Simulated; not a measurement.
Input file:

```
crystal:
  lattice:
    - [0.0, 2.8560320324, 2.8560320324]
    - [2.8560320324, 0.0, 2.8560320324]
    - [2.8560320324, 2.8560320324, 0.0]
  atoms:
    - { symbol: Ca, position: [0.0, 0.0, 0.0] }
    - { symbol: S, position: [0.5, 0.5, 0.5] }
basis:
  ecutwfc: 420
kpoints:
  mp_grid: { grid: [8, 8, 8] }
hamiltonian:
  xc: pbe
scf:
  occupations: { method: fixed }
output:
  forces: true
  stress: true
  eigenvalues: true
  write_density: true
  write_potential: true
  elf: true
  volumetric_format: npy
relax:
  adjacent_minimum: "off"
  f_tol: 0.001
  max_steps: 60
  cell: { stress_tol: 0.02, p_target: 40.0 }
```

Run with:

```sh
dft run input.yaml --threads 1 --pin off --max-ram 1228MiB --backend cpu --events-out ev --progress --plain --runs-dir out
```

Below, planes, directions and counts refer to the conventional cell (a = 5.09 Å, b = 5.09 Å, c = 5.09 Å, α = 90.00°, β = 90.00°, γ = 90.00°).

The fields are those of the relaxed geometry.

Space group Fm-3m; computed pressure about 40 GPa in this cell.

Level of theory: DFT PBE, scalar-relativistic, plane waves, PAW.

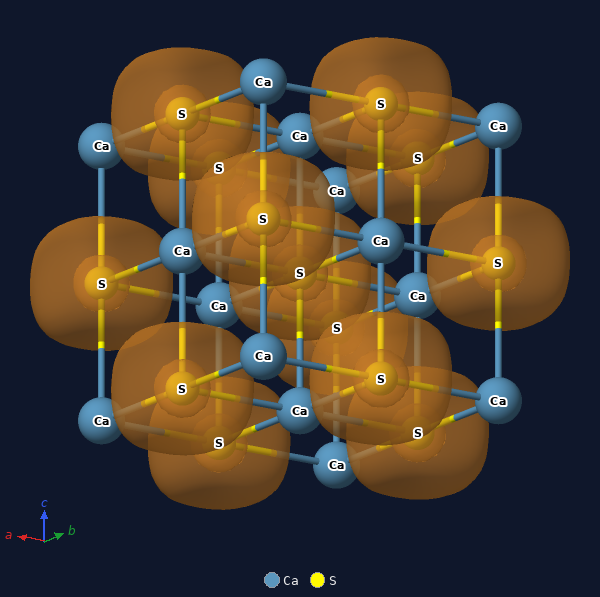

CaS. Isosurface of the electron localisation function at 0.65 (orange), seen at an oblique angle. Core shells and regions of very low density are left out. Sticks mark near contacts.

In a PAW calculation such maps are meaningful between the atoms, not at the nuclei.

Identify the bonds, lone pairs and shells in this picture.

Answer. At this value the surface marks out four regions wrapped around S (the valence shell of each), counted in one cell of 8 atoms. Any copies at cell faces, edges or corners count once. Along the contacts the grid gives the following. Ca–S (2.54 Å): the ELF peaks at about 0.85 in the valence shell of S, 0.8 Å from its nucleus, and is about 0.25 at the midpoint: a largely ionic contact.

Does the calculation give a band gap?

Answer. It is gapped, with a Kohn–Sham gap of 1.2 eV on the k-point mesh, an upper bound to the gap of this method.

The PBE cell relaxation behind this (2 atoms in its input) needed 3.9 s of wall time on one thread of Intel Xeon 6975P-C (Granite Rapids), with a peak memory of 0.33 GiB. The host was shared with other jobs. The program was a development build.
